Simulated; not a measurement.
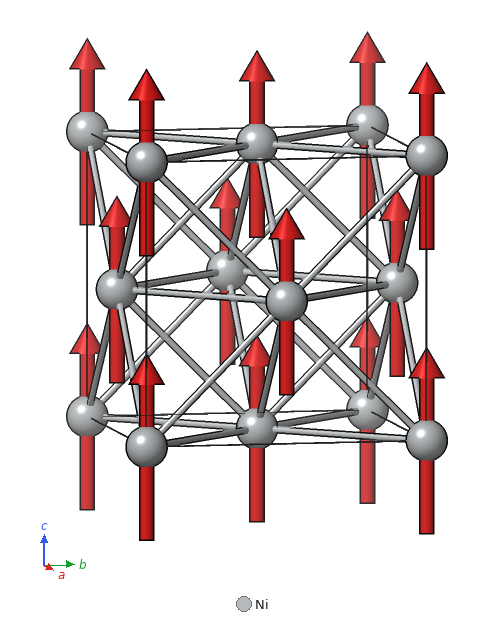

An orthographic ball-and-stick view of the structure, slightly off an axis. The wireframe shows the simulation cell. Arrows are the site magnetic moments above 0.25 μB; longer means larger, and red and blue are up and down (without spin-orbit coupling the axis itself is arbitrary).

This is the state reached for Ni. Setup: DFT PBEsol, scalar-relativistic, plane waves, PAW; wavefunction cutoff 420 eV, k-mesh 10×10×10, Gaussian smearing of 0.15 eV, collinear spins.

Question: What is the magnetic arrangement?

Answer: Ferromagnetic (within this cell). Site moments: 4 Ni +0.7 μB. The net spin moment of the whole cell is 2.5 μB.

The structure comes from a structure as deposited in the Crystallography Open Database. Earlier steps of the study may have refined or changed the cell and positions. It was run through an electronic-structure code as a DFT input.

The PBEsol single point behind this (4 atoms in its input) took 17 s (wall time) on one thread of Arm Neoverse V2, with a peak memory of 0.48 GiB. The host was shared, so the time is rough. The program was a development build.
